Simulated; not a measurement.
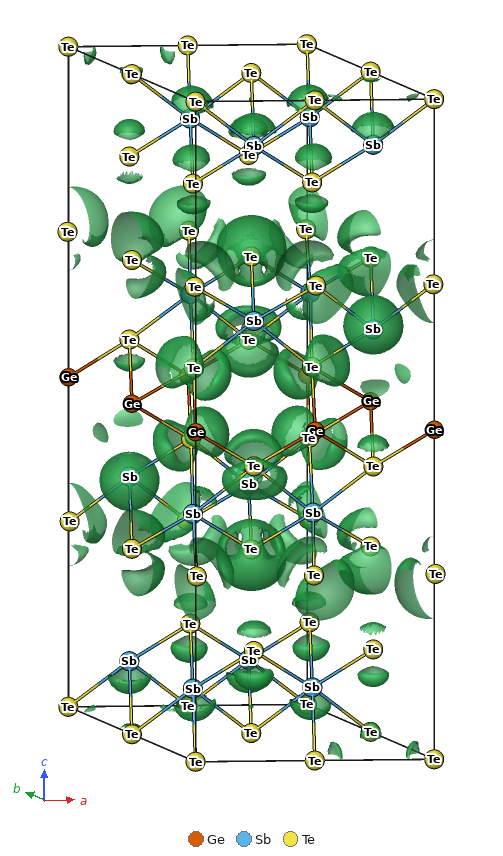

The picture shows: A germanium vacancy in GeSb4Te7 (48-site supercell, charge −1 at the neutral defect's positions). Change of density from the neutral defect, for each electron added, positive where density is gained: green surfaces at +0.0015, none at −0.0015 1/Å³, in the supercell (defect at the centre) seen at an oblique angle (the regions close to the nuclei are left out). Cores are masked to 0.8 Å (Ge), 0.9 Å (Sb) and 0.9 Å (Te).

Host space group P-3m1; k mesh 3×3×1, Gaussian smearing of 0.05 eV; spin-polarised; the charge is compensated by a uniform background, with no correction for the cell's size. The host cell comes from a database of computed structures, not from a measurement. Periodic copies of the defect are only 8.6 Å apart, so its states may overlap. The defect started at one place with small seeded moments; other sites and spin states weren't tried.

Method: DFT PBE, scalar-relativistic, plane waves, PAW.

In a PAW calculation such maps are meaningful between the atoms, not at the nuclei.

**Where does the charge come from or go?**

The map is the change of the whole density, so it holds the host's screening as well as the carrier: under 10 % of it stands above the even share that like atoms far from the site hold, and about 15 % lies on the six atoms within 3.0 Å of the site, out of 47.
- Shares are sums over atomic cells sized by the Bader volumes.
- Neither charge state keeps a moment in this calculation; in the one with an odd electron count both spins share partly filled bands, which isn't shown to be the ground state.
- The charged cell has no gap at its Fermi level and the moment changes by less than the charge: the charge is exchanged largely with partly filled bands or levels, so in this small cell it isn't a clean charge state of the defect, whatever the isolated defect does.
- The neutral cell has no gap at its Fermi level: its highest electrons sit in a partly filled band, so moments needn't be whole; PBE's narrow gaps, its spreading of carriers and the small cell can add to this.

Timing: 4 timed runs behind this (inputs of 47 to 48 atoms) took 9.1 s to 3.3 min of wall time each, on 8 threads of AMD EPYC 9R45 (Zen 5). Launch command: `dft run input.yaml --threads 8 --pin off --max-ram 16384MiB --backend cpu --events-out ev --progress --plain --runs-dir out`. The machines were shared with other jobs. The program was a development build.
